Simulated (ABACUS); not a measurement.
# ZrC (Fm-3m) in ABACUS: reference runs

How does ZrC come out in PBE? The cell is run as given and disturbed, then over a range of volumes.

Everything below comes from runs of ABACUS 3.10.1. Logs are shortened: lines on timing, memory, paths and dates and some standing lists are left out, and cuts for length are marked.

### Step 1. The crystal as given

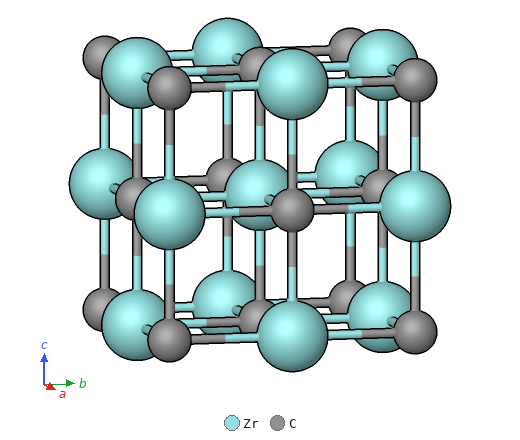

The structure, seen slightly off an axis (zirconium light teal, carbon grey).

### Step 2. Equation of state, PBE, 12.43 Å³/atom (volume scaled by 0.94)

File INPUT:

```
INPUT_PARAMETERS
suffix              ZrC
calculation         scf
basis_type          pw
pseudo_dir          ./
symmetry            1
dft_functional      pbe
ecutwfc             82
pseudo_rcut         10
nspin               1
nbands              12
ks_solver           dav
smearing_method     fd
smearing_sigma      0.00367493
scf_thr             1e-08
scf_nmax            100
mixing_type         broyden
mixing_beta         0.7
cal_force           1
cal_stress          1
kpar                4
```

File STRU:

```
ATOMIC_SPECIES
Zr 91.2240 Zr.upf
C 12.0110 C.upf

LATTICE_CONSTANT
1.8897261246

LATTICE_VECTORS
0.0000000000 2.3167211471 2.3167211471
2.3167211471 0.0000000000 2.3167211471
2.3167211471 2.3167211471 0.0000000000

ATOMIC_POSITIONS
Direct

Zr
0.0
1
0.5000000000 0.5000000000 0.5000000000 1 1 1

C
0.0
1
0.0000000000 0.0000000000 0.0000000000 1 1 1
```

File KPT:

```
K_POINTS
0
Gamma
10 10 10 0 0 0
```

Potentials or basis: PseudoDojo NC SR 0.4.1 PBE standard, plane waves.

On the command line:

```console
$ OMP_NUM_THREADS=1 mpirun -np 4 abacus > log
```

running log:

```text
ABACUS v3.10.1

               Atomic-orbital Based Ab-initio Computation at UStc

 ------------------------------------------------------------------------------------

 READING GENERAL INFORMATION
                           global_out_dir = OUT.ZrC/
                           global_in_card = INPUT
                               pseudo_dir = ./
                              orbital_dir =
                                    DSIZE = 4
                                    GSIZE = 1

 READING UNITCELL INFORMATION
                                    ntype = 2
                  lattice constant (Bohr) = 1.88973
              lattice constant (Angstrom) = 1

 READING ATOM TYPE 1
                               atom label = Zr
                      L=0, number of zeta = 1
                      L=1, number of zeta = 1
                      L=2, number of zeta = 1
             number of atom for this type = 1

 READING ATOM TYPE 2
                               atom label = C
                      L=0, number of zeta = 1
                      L=1, number of zeta = 1
                      L=2, number of zeta = 1
             number of atom for this type = 1

                        TOTAL ATOM NUMBER = 2
DIRECT COORDINATES
    atom                   x                   y                   z     mag                  vx                  vy                  vz
taud_Zr1            0.5000000000        0.5000000000        0.5000000000  0.0000        0.0000000000        0.0000000000        0.0000000000
taud_C1            0.0000000000        0.0000000000        0.0000000000  0.0000        0.0000000000        0.0000000000        0.0000000000

                          Volume (Bohr^3) = 167.822
                             Volume (A^3) = 24.8686

 Lattice vectors: (Cartesian coordinate: in unit of a_0)
                   +0            +2.31672            +2.31672
             +2.31672                  +0            +2.31672
             +2.31672            +2.31672                  +0
 Reciprocal vectors: (Cartesian coordinate: in unit of 2 pi/a_0)
            -0.215822           +0.215822           +0.215822
            +0.215822           -0.215822           +0.215822
            +0.215822           +0.215822           -0.215822
 The esolver type has been set to : ksdft_pw

                PAO radial cut off (Bohr) = 10

 Read in pseudopotential file is Zr.upf
                     pseudopotential type = NC
          exchange-correlation functional = PBE
                 nonlocal core correction = 1
                        valence electrons = 12
                                     lmax = 2
                           number of zeta = 4
                     number of projectors = 6
                           L of projector = 0
[... 5 lines left out ...]
                PAO radial cut off (Bohr) = 10

 Read in pseudopotential file is C.upf
                     pseudopotential type = NC
          exchange-correlation functional = PBE
                 nonlocal core correction = 1
                        valence electrons = 4
                                     lmax = 1
                           number of zeta = 2
                     number of projectors = 4
                           L of projector = 0
                           L of projector = 0
                           L of projector = 1
                           L of projector = 1
     initial pseudo atomic orbital number = 14

 SETUP THE ELECTRONS NUMBER
            electron number of element Zr = 12
      total electron number of element Zr = 12
             electron number of element C = 4
       total electron number of element C = 4
            AUTOSET number of electrons:  = 16
                           occupied bands = 8
                                   NBANDS = 12
                                   NLOCAL = 18

%%%%%%%%%%%%%%%%%%%%%%%%%%%%%%%%%%%%%%%%%%%%%%%%%%%%%%%%%%%%%%%%%%%%%%%%%%%%%%%%%%%%%%%%%%%%%%%%%%%%%%%%%%
 Warning: the number of valence electrons in pseudopotential > 4 for Zr: [Kr] 4d2 5s2
 Pseudopotentials with additional electrons can yield (more) accurate outcomes, but may be less efficient.
 If you're confident that your chosen pseudopotential is appropriate, you can safely ignore this warning.
%%%%%%%%%%%%%%%%%%%%%%%%%%%%%%%%%%%%%%%%%%%%%%%%%%%%%%%%%%%%%%%%%%%%%%%%%%%%%%%%%%%%%%%%%%%%%%%%%%%%%%%%%%

 SETUP THE PLANE WAVE BASIS
 energy cutoff for charge/potential (unit:Ry) = 328
            fft grid for charge/potential = [ 36, 36, 36 ]
                        fft grid division = [ 1, 1, 1 ]
        big fft grid for charge/potential = [ 36, 36, 36 ]
                                     nbxx = 46656
                                     nrxx = 46656

 SETUP PLANE WAVES FOR CHARGE/POTENTIAL
                    number of plane waves = 16865
                         number of sticks = 859

 PARALLEL PW FOR CHARGE/POTENTIAL
     PROC   COLUMNS(POT)             PW
        1            859          16865
 --------------- sum -------------------
        1            859          16865
                            number of |g| = 214
                                  max |g| = 29.5778
                                  min |g| = 0

----------- Double Check Mixing Parameters Begin ------------
mixing_type: broyden
mixing_beta: 0.7
mixing_gg0: 1
mixing_gg0_min: 0.1
mixing_ndim: 8
----------- Double Check Mixing Parameters End ------------

 LATTICE VECTORS: (CARTESIAN COORDINATE: IN UNIT OF A0)
                   +0            +2.31672            +2.31672
             +2.31672                  +0            +2.31672
             +2.31672            +2.31672                  +0
                       right hand lattice = 1
                                   NORM_A = 3.27634
                                   NORM_B = 3.27634
                                   NORM_C = 3.27634
                           ALPHA (DEGREE) = 60
                           BETA  (DEGREE) = 60
                           GAMMA (DEGREE) = 60

 The lattice vectors have been changed (STRU_SIMPLE.cif)

(for optimal symmetric configuration:)
                             BRAVAIS TYPE = 3
                     BRAVAIS LATTICE NAME = 03. Cubic F (face-centered)
                                    ibrav = 3
                                    IBRAV = 3
                                  BRAVAIS = FACE CENTERED CUBIC
                       LATTICE CONSTANT A = 4.63344
Original cell was already a primitive cell.
                        ROTATION MATRICES = 48
              PURE POINT GROUP OPERATIONS = 48
                   SPACE GROUP OPERATIONS = 48
                              POINT GROUP = O_h
               POINT GROUP IN SPACE GROUP = O_h

 SETUP K-POINTS
                                    nspin = 1
                   Input type of k points = Monkhorst-Pack(Gamma)
                                   nkstot = 1000
                       right hand lattice = 1
(for reciprocal lattice: )
                             BRAVAIS TYPE = 2
                     BRAVAIS LATTICE NAME = 02. Cubic I (body-centered)
                                    ibrav = 2
                       right hand lattice = 1
(for k-lattice: )
                             BRAVAIS TYPE = 2
                     BRAVAIS LATTICE NAME = 02. Cubic I (body-centered)
                                    ibrav = 2
                       right hand lattice = 1
                        ROTATION MATRICES = 48
                               nkstot_ibz = 47
K-POINTS REDUCTION ACCORDING TO SYMMETRY
     IBZ    DIRECT_X    DIRECT_Y    DIRECT_Z  WEIGHT  ibz2bz
       1  0.00000000  0.00000000  0.00000000  0.0010       0
       2  0.10000000  0.10000000  0.10000000  0.0080       1
       3  0.20000000  0.20000000  0.20000000  0.0080       2
       4  0.30000000  0.30000000  0.30000000  0.0080       3
       5  0.40000000  0.40000000  0.40000000  0.0080       4
       6  0.50000000  0.50000000  0.50000000  0.0040       5
[... 22 lines left out ...]
      29  0.50000000  0.50000000  0.10000000  0.0240      45
      30 -0.20000000  0.40000000  0.40000000  0.0120      46
[... 17 further k points ...]

                               nkstot now = 47
[... K-POINTS DIRECT COORDINATES: 47 rows ...]

           k-point number in this process = 12
       minimum distributed K point number = 11
[... stars of the k points ...]

[... K-POINTS CARTESIAN COORDINATES: 12 rows ...]

[... K-POINTS DIRECT COORDINATES: 12 rows ...]

 SETUP PLANE WAVES FOR WAVE FUNCTIONS
     energy cutoff for wavefunc (unit:Ry) = 82
              fft grid for wave functions = [ 36, 36, 36 ]
                    number of plane waves = 2637
                         number of sticks = 253

 PARALLEL PW FOR WAVE FUNCTIONS
     PROC   COLUMNS(POT)             PW
        1            253           2637
 --------------- sum -------------------
        1            253           2637

 SETUP NONLOCAL PSEUDOPOTENTIALS IN PLANE WAVE BASIS
 Zr non-local projectors:
 projector 1 L=0
 projector 2 L=0
 projector 3 L=1
 projector 4 L=1
 projector 5 L=2
 projector 6 L=2
 C non-local projectors:
 projector 1 L=0
 projector 2 L=0
 projector 3 L=1
 projector 4 L=1
      TOTAL NUMBER OF NONLOCAL PROJECTORS = 26

 Init Non-Local PseudoPotential table :
 Init Non-Local-Pseudopotential done.

                                     npwx = 2120

 Make real space PAO into reciprocal space.
       max mesh points in Pseudopotential = 1001
     dq(describe PAO in reciprocal space) = 0.01
                                    max q = 1091

 number of pseudo atomic orbitals for Zr is 4
WARNING: norm of atomic wavefunction # 3 of atomic type Zr is 0.999918, renormalized
WARNING: norm of atomic wavefunction # 4 of atomic type Zr is 0.999492, renormalized

 number of pseudo atomic orbitals for C is 2
WARNING: norm of atomic wavefunction # 2 of atomic type C is 0.999989, renormalized

 -------------------------------------------
 SELF-CONSISTENT
 -------------------------------------------
                                 init_chg = atomic

 PW ALGORITHM --------------- ION=   1  ELEC=   1--------------------------------

 Density error is 0.590086107948
                          Error Threshold = 0.01
----------------------------------------------------------
     Energy           Rydberg                 eV
----------------------------------------------------------
 E_KohnSham     -113.1434323796      -1539.3953716396
 E_Harris       -114.5141153423      -1558.0444700849
 E_Fermi        1.0707133429         14.5678023883
----------------------------------------------------------
[... 75 lines left out ...]
 Density error is 6.75739320499e-10
                          Error Threshold = 8.59882284364e-11
----------------------------------------------------------
     Energy           Rydberg                 eV
----------------------------------------------------------
 E_KohnSham     -113.4125854528      -1543.0573870705
 E_KS(sigma->0) -113.4124990308      -1543.0562112383
 E_Harris       -113.4125225956      -1543.0565318544
 E_band         -2.5429826106        -34.5990534186
 E_one_elec     -5.3961592753        -73.4185134597
 E_Hartree      12.1417530416        165.1970250751
 E_xc           -24.4295545174       -332.3811410387
 E_Ewald        -95.7284518577       -1302.4524059827
 E_entropy(-TS) -0.0001728441        -0.0023516645
 E_descf        0.0000000000         0.0000000000
 E_exx          0.0000000000         0.0000000000
 E_Fermi        1.1566456390         15.7369712577
----------------------------------------------------------

 charge density convergence is achieved
 final etot is -1543.0573871 eV
 EFERMI = 15.736971258 eV

 STATE ENERGY(eV) AND OCCUPATIONS    NSPIN == 1
 1/12 kpoint (Cartesian) = 0.0000 0.0000 0.0000 (2085 pws)
       1       -32.2298     0.00200000
       2       -9.91309     0.00200000
       3       -9.91309     0.00200000
       4       -9.91309     0.00200000
       5        4.25750     0.00200000
       6        16.6768    1.37344e-11
       7        16.8290    6.54132e-13
       8        16.8290    6.54132e-13
       9        16.8290    6.54132e-13
      10        18.6645    7.46117e-29
      11        18.6645    7.46117e-29
      12        23.5233    4.67753e-71
[... 57 lines left out ...]
 6/12 kpoint (Cartesian) = 0.10791 0.10791 0.10791 (2120 pws)
       1       -32.1061     0.00800000
       2       -10.9087     0.00800000
       3       -10.0026     0.00800000
       4       -10.0026     0.00800000
       5        7.55070     0.00800000
       6        10.2504     0.00800000
       7        12.6354     0.00800000
       8        12.6354     0.00800000
       9        20.4483    9.56344e-44
      10        20.4483    9.56344e-44
      11        21.3185    2.64500e-51
      12        22.4852    1.94436e-61

[... levels at 6 further k points ...]

------------------------------------------------------------------------------------------
 TOTAL-FORCE (eV/Angstrom)
------------------------------------------------------------------------------------------
                       Zr1         0.0000000000         0.0000000000         0.0000000000
                        C1         0.0000000000         0.0000000000         0.0000000000
------------------------------------------------------------------------------------------

----------------------------------------------------------------
 TOTAL-STRESS (KBAR)
----------------------------------------------------------------
       119.7757804082         0.0000000000         0.0000000000
        -0.0000000000       119.7757804082         0.0000000000
        -0.0000000000         0.0000000000       119.7757804082
----------------------------------------------------------------
 TOTAL-PRESSURE: 119.775780 KBAR

 --------------------------------------------
 !FINAL_ETOT_IS -1543.0573870705022728 eV
 --------------------------------------------
```

Wall time 9.3 s (4 MPI ranks of Intel Xeon Platinum 8488C (Sapphire Rapids), shared host); peak memory 0.28 GiB.

Results:

```
Free energy            : -1543.0574 eV
Pressure               : 12.0 GPa
Band gap on the k mesh : none (metal or under the smearing width)
```

### Step 3. Equation of state, PBE, 12.70 Å³/atom (volume scaled by 0.96)

INPUT is that of step 2.

STRU, as its differences from that of step 2:

```diff
@@ -8,5 +8,5 @@
 LATTICE_VECTORS
-0.0000000000 2.3167211471 2.3167211471
-2.3167211471 0.0000000000 2.3167211471
-2.3167211471 2.3167211471 0.0000000000
+0.0000000000 2.3330366223 2.3330366223
+2.3330366223 0.0000000000 2.3330366223
+2.3330366223 2.3330366223 0.0000000000
```

KPT is that of step 2.

Potentials or basis: PseudoDojo NC SR 0.4.1 PBE standard, plane waves.

On the command line:

```console
$ OMP_NUM_THREADS=1 mpirun -np 4 abacus > log
```

Wall time 8.3 s (4 MPI ranks of Intel Xeon Platinum 8488C (Sapphire Rapids), shared host); peak memory 0.28 GiB.

The run converged. Its results:

```yaml
Free_energy: -1543.0880 eV
Pressure: 6.5 GPa
Band_gap_on_the_k_mesh: none (metal or under the smearing width)
```

### Step 4. Equation of state, PBE, 12.96 Å³/atom (volume scaled by 0.98)

INPUT is that of step 3.

STRU, as its differences from that of step 3:

```diff
@@ -8,5 +8,5 @@
 LATTICE_VECTORS
-0.0000000000 2.3330366223 2.3330366223
-2.3330366223 0.0000000000 2.3330366223
-2.3330366223 2.3330366223 0.0000000000
+0.0000000000 2.3491270385 2.3491270385
+2.3491270385 0.0000000000 2.3491270385
+2.3491270385 2.3491270385 0.0000000000
```

KPT is that of step 3.

On the command line:

```console
$ OMP_NUM_THREADS=1 mpirun -np 4 abacus > log
```

Run time: 9 s. Hardware: 4 MPI ranks of Intel Xeon Platinum 8488C (Sapphire Rapids), shared host; peak memory 0.32 GiB.

It converged, with:

| Quantity | Value |
| --- | --- |
| Free energy | -1543.1016 eV |
| Pressure | 1.6 GPa |
| Band gap on the k mesh | none (metal or under the smearing width) |

### Step 5. Equation of state, PBE, 13.23 Å³/atom

INPUT is that of step 4.

STRU, as its differences from that of step 4:

```diff
@@ -8,5 +8,5 @@
 LATTICE_VECTORS
-0.0000000000 2.3491270385 2.3491270385
-2.3491270385 0.0000000000 2.3491270385
-2.3491270385 2.3491270385 0.0000000000
+0.0000000000 2.3650000000 2.3650000000
+2.3650000000 0.0000000000 2.3650000000
+2.3650000000 2.3650000000 0.0000000000
```

KPT is that of step 4.

On the command line:

```console
$ OMP_NUM_THREADS=1 mpirun -np 4 abacus > log
```

Wall time 8.1 s (4 MPI ranks of Intel Xeon Platinum 8488C (Sapphire Rapids), shared host); peak memory 0.32 GiB.

The run converged. Its results:

| Quantity | Value |
| --- | --- |
| Free energy | -1543.0997 eV |
| Pressure | -2.8 GPa |
| Band gap on the k mesh | none (metal or under the smearing width) |

### Step 6. Equation of state, PBE, 13.49 Å³/atom (volume scaled by 1.02)

INPUT is that of step 5.

STRU, as its differences from that of step 5:

```diff
@@ -8,5 +8,5 @@
 LATTICE_VECTORS
-0.0000000000 2.3650000000 2.3650000000
-2.3650000000 0.0000000000 2.3650000000
-2.3650000000 2.3650000000 0.0000000000
+0.0000000000 2.3806627081 2.3806627081
+2.3806627081 0.0000000000 2.3806627081
+2.3806627081 2.3806627081 0.0000000000
```

KPT is that of step 5.

Potentials or basis: PseudoDojo NC SR 0.4.1 PBE standard, plane waves.

On the command line:

```console
$ OMP_NUM_THREADS=1 mpirun -np 4 abacus > log
```

It took 8.1 s on 4 MPI ranks of Intel Xeon Platinum 8488C (Sapphire Rapids), shared host; peak memory 0.32 GiB.

The run converged. Its results:

| Quantity | Value |
| --- | --- |
| Free energy | -1543.0839 eV |
| Pressure | -6.8 GPa |
| Band gap on the k mesh | none (metal or under the smearing width) |

### Step 7. Equation of state, PBE, 13.76 Å³/atom (volume scaled by 1.04)

INPUT is that of step 6.

STRU, as its differences from that of step 6:

```diff
@@ -8,5 +8,5 @@
 LATTICE_VECTORS
-0.0000000000 2.3806627081 2.3806627081
-2.3806627081 0.0000000000 2.3806627081
-2.3806627081 2.3806627081 0.0000000000
+0.0000000000 2.3961219900 2.3961219900
+2.3961219900 0.0000000000 2.3961219900
+2.3961219900 2.3961219900 0.0000000000
```

KPT is that of step 6.

On the command line:

```console
$ OMP_NUM_THREADS=1 mpirun -np 4 abacus > log
```

It took 8.5 s on 4 MPI ranks of Intel Xeon Platinum 8488C (Sapphire Rapids), shared host; peak memory 0.32 GiB.

Results (log left out):

```
Free energy            : -1543.0556 eV
Pressure               : -10.4 GPa
Band gap on the k mesh : none (metal or under the smearing width)
```

[end of part 1 of 3]
